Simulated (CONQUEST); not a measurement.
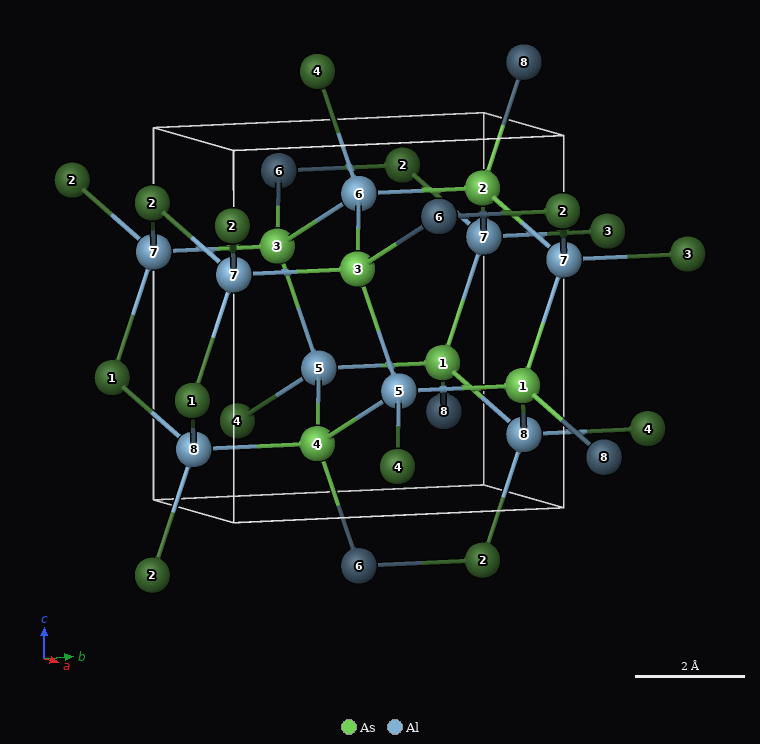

Fig. 1: The input geometry (ball-and-stick view of the cell of the calculation, seen slightly off an axis; neighbours outside the cell are drawn fainter; atoms are numbered from 1 in the order of the input). An atom can appear more than once, as a periodic image. Near neighbours in the periodic cell (some may lie outside the picture): As has 4 Al at 2.44 to 2.45 Å; Al has 4 As at 2.44 to 2.45 Å.

**Single-point calculation at one volume of an equation of state, with input and output: AlAs**

System: AlAs (P6₃mc, 8 atoms in the cell).
Method: Kohn-Sham DFT of a periodic cell, PBEsol, PseudoDojo NC PBEsol, no spin polarisation (CONQUEST 1.3).

The structure derives from a Materials Project entry. It belongs to a series of runs on one base structure; here: volume scaled by 0.98.

### Output
```
Simulation cell dimensions:     7.5127 a0 x    12.3468 a0 x    13.0123 a0

      Atomic coordinates (a0)
         Atom         X         Y         Z  Species
            1    0.0000   10.8074    4.3374        1
            2    3.7563   10.8074   10.8436        1
            3    0.0000    4.6340    8.6749        1
            4    3.7563    4.6340    2.1687        1
            5    0.0000    6.1818    4.3374        2
            6    3.7563    6.1818   10.8436        2
            7    0.0000    0.0084    8.6749        2
            8    3.7563    0.0084    2.1687        2

         Monkhorst-Pack mesh:   7 x   4 x   4 gamma-centred
        This calculation includes non-local pseudopotentials,
         with a maximum core radius of      8.23709393

    Job title: AlAs
    Job to be run: static calculation

    Ground state search:
      Support functions represented with PAO basis
      1:1 PAO to SF mapping
      Non-spin-polarised electrons
      Solving for the K matrix using diagonalisation
      Using Fermi-Dirac smearing

    Integration grid size:     40 x   64 x   72

    Integration grid spacing:  0.188 a0 x 0.193 a0 x 0.181 a0

    Number of species:  2
    --------------------------------------------------------
    |   #  mass (au)  Charge (e)  SF Rad (a0)  NSF  Label  |
    --------------------------------------------------------
    |   1     74.920      15.000        7.138   18  As     |
    |   2     26.980       3.000        8.488   13  Al     |
    --------------------------------------------------------
          SCF tolerance:                 0.00000100
          SCF iterations:               100

    LibXC version:  6. 2. 2
    Using the GGA functional Perdew, Burke & Ernzerhof SOL
    Using the GGA functional Perdew, Burke & Ernzerhof SOL

           radial cut-off to be used is taken to be max PAO cut-off radius for this species:    6.879799

           greatest ang. mom. for making density from PAOs:  2

           radial cut-off to be used is taken to be max PAO cut-off radius for this species:    8.237094

           greatest ang. mom. for making density from PAOs:  2
    Minimum blocs/proc is     2880. Maximum blocs/proc is     2880
    set_atom_dens: In set_atomic_density, electrons :      72.000000000000
 matrix_size & matrix_size_padH =          124         124

    Screened ion int: energy:    -330.475248979135 Ha

    new_SC_potl: Starting.  Tolerance:  0.10000E-05

    PulayMixSC: Starting Pulay mixing, A_up =  0.500 A_dn =  0.500
    PulayMixSC: Spin non-polarised calculation.
          Harris-Foulkes Energy            :      -433.105015273749359 Ha
          (TS=0 as O(N) or entropic contribution is negligible)
          DFT Total Energy                 :      -433.067260458499561 Ha
          Total number of electrons        :        71.999999999997712
    PulayMixSC: Pulay iteration     1 residual:              0.17099E-02
          Harris-Foulkes Energy            :      -433.082782925492779 Ha
          (TS=0 as O(N) or entropic contribution is negligible)
          DFT Total Energy                 :      -433.080115055840110 Ha
          Total number of electrons        :        72.000047316338126
    PulayMixSC: Pulay iteration     2 residual:              0.70358E-03
          Harris-Foulkes Energy            :      -433.080519358828212 Ha
          (TS=0 as O(N) or entropic contribution is negligible)
          DFT Total Energy                 :      -433.080437642491574 Ha
          Total number of electrons        :        72.000081783014110
    PulayMixSC: Pulay iteration     3 residual:              0.16266E-03
          Harris-Foulkes Energy            :      -433.080448665321683 Ha
          (TS=0 as O(N) or entropic contribution is negligible)
          DFT Total Energy                 :      -433.080447364665304 Ha
          Total number of electrons        :        72.000092899827763
    PulayMixSC: Pulay iteration     4 residual:              0.28387E-04
          Harris-Foulkes Energy            :      -433.080447610649230 Ha
          (TS=0 as O(N) or entropic contribution is negligible)
          DFT Total Energy                 :      -433.080447584893250 Ha
          Total number of electrons        :        72.000094505602291
    PulayMixSC: Pulay iteration     5 residual:              0.10567E-05
          Harris-Foulkes Energy            :      -433.080447594931798 Ha
          (TS=0 as O(N) or entropic contribution is negligible)
          DFT Total Energy                 :      -433.080447593661006 Ha
          Total number of electrons        :        72.000094471123091
    PulayMixSC: Pulay iteration     6 residual:              0.21587E-06
    PulayMixSC: Reached SCF tolerance of  0.21587E-06 after      6 iterations
      | Number of electrons      =        72.000094
      |* band energy as 2Tr[K.H] =       -71.373386608870049 Ha
      |  screened ion-ion energy =      -330.475248979134619 Ha
      |  Ha correction           =        -1.116806827187046 Ha
      |  XC correction           =       -30.115017580962647 Ha
      |* Harris-Foulkes energy   =      -433.080447594931798 Ha
      |* DFT total energy        =      -433.080447593661006 Ha
      |  estimated accuracy      =        -0.000000001270791 Ha

    force: Forces on atoms (Ha/a0)
    force:  Atom   X              Y              Z
    force:     1  -0.0000000000  -0.0005630903  -0.0000090843
    force:     2   0.0000000000  -0.0005630903  -0.0000090843
    force:     3   0.0000000000  -0.0005630903   0.0000090843
    force:     4   0.0000000000  -0.0005630903   0.0000090843
    force:     5   0.0000000000   0.0005582609   0.0000153480
    force:     6   0.0000000000   0.0005582609   0.0000153480
    force:     7  -0.0000000000   0.0005582609  -0.0000153480
    force:     8   0.0000000000   0.0005582609  -0.0000153480

    force: Maximum force :        0.00056309(Ha/a0) on atom         4 in y direction
    force: Force Residual:        0.00056082 Ha/a0
    force: Total stress:         -2.34912676     0.00000000     0.00000000 GPa
                            -0.00000000    -2.43533435     0.00000000
                             0.00000000     0.00000000    -2.29379711
    force: Average pressure:      2.35941941 GPa

    force: Finished force
    get_E_and_F: Change in energy during last step of electronic optimisation:  0.15717E-07

    BIBLIOGRAPHY: Please consider citing the following references in the conquest.bib file

    CONQUEST:         Bowler2002pt, Miyazaki2004, Nakata2020
    Basis:            Bowler2019
    DM:               Bowler:2006xr
    Pseudopotentials: Hamann2013, Bowler2019
    XC references from LibXC:
```

### File coords.dat
```
    7.5126658059     0.0000000000     0.0000000000
    0.0000000000    12.3468229411     0.0000000000
    0.0000000000     0.0000000000    13.0123188760
8
  0.0000000000   0.8753170000   0.3333333330 1 T T T
  0.5000000000   0.8753170000   0.8333333330 1 T T T
  0.0000000000   0.3753170000   0.6666666670 1 T T T
  0.5000000000   0.3753170000   0.1666666670 1 T T T
  0.0000000000   0.5006830000   0.3333333330 2 T T T
  0.5000000000   0.5006830000   0.8333333330 2 T T T
  0.0000000000   0.0006830000   0.6666666670 2 T T T
  0.5000000000   0.0006830000   0.1666666670 2 T T T
```

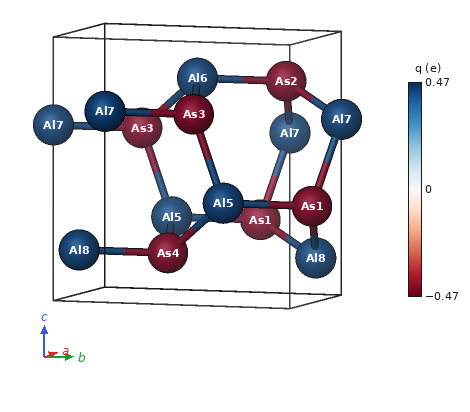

Fig. 2: Mulliken charges, as the colour of each atom (ball-and-stick view of the cell of the calculation, seen at an oblique angle; atoms are numbered from 1 in the order of the input). By element: As −0.45 and Al +0.45 e.

The run was set up as follows.

### Input
```
IO.Title AlAs
IO.Coordinates coords.dat
IO.FractionalAtomicCoords T
IO.Iprint 2
IO.Iprint_init 1
General.NumberOfSpecies 2
General.PseudopotentialType hamann
AtomMove.TypeOfRun static
AtomMove.FullStress T
Grid.PointsAlongX 40
Grid.PointsAlongY 64
Grid.PointsAlongZ 72
DM.SolutionMethod diagon
Diag.MPMesh T
Diag.GammaCentred T
Diag.MPMeshX 7
Diag.MPMeshY 4
Diag.MPMeshZ 4
Diag.kT 0.00183747
minE.SCTolerance 1e-6
SC.MaxIters 100
IO.AtomChargeOutput T
%block ChemicalSpeciesLabel
1 74.920 As
2 26.980 Al
%endblock
```

Run as:
```bash
OMP_NUM_THREADS=1 Conquest
```

### Results in brief

| quantity | value |
| --- | --- |
| outcome | converged |
| space group (tolerance 0.01 Å) | P6₃mc (186) |
| electrons treated | 72 |
| free energy | −11784.7193 eV |
| gap on the k-point mesh | 1.65 eV |
| pressure | 2.36 GPa |
| largest force (length of the vector) | 0.029 eV/Å |
| hardware | 1 thread of Intel Xeon (Granite Rapids), 32 GiB of memory available, shared host |
| wall time | 83 s |
| peak memory | 1.4 GiB |
